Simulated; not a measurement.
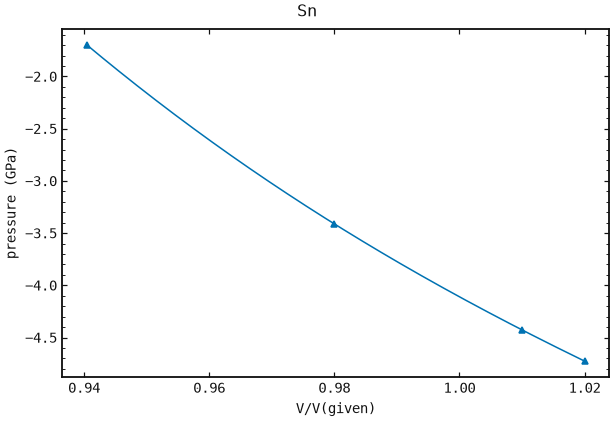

**Figure.** Pressure against V/V(given) for Sn, space group I4/mmm (No. 139).

V(given) is 29.51 Å³/atom.

The pressure falls from −1.701 GPa at V/V(given) 0.941 to −4.726 GPa at 1.020.

Method: periodic Kohn-Sham DFT of a crystal at fixed atoms, scaled to the stated factor times the given cell; pressure positive in compression. Level: PBEsol.

- method: all-electron PAW
- relativity: scalar
- k mesh: 18×18×18
- occupations: Fermi–Dirac
- smearing width: 0.03 eV
- nucleus: Gaussian

Starting cell:
```yaml
crystal:
  lattice:
    - [-1.59070, 1.59070, 2.91570]
    - [1.59070, -1.59070, 2.91570]
    - [1.59070, 1.59070, -2.91570]
  atoms:
    - { symbol: Sn, position: [0.00000, 0.00000, 0.00000] }
```

Note: field gradient without spin-orbit coupling on heavy atoms; no gap: field gradients move with the k mesh; the volumes run don't bracket the minimum of the energy, so any equilibrium value is extrapolated; the atomic fractions, and in a volume scan the shape, are frozen while scaling, which makes layered, chain and framework solids too stiff.

Time and hardware: 4 timed runs behind this took 24 to 38 s of wall time each, on one thread of Arm Neoverse V1. Launch command: `dft run input.yaml --threads 1 --pin off --max-ram 3072MiB --backend cpu --events-out ev --progress --plain --runs-dir out`. The hosts were shared, and the program was a development build.
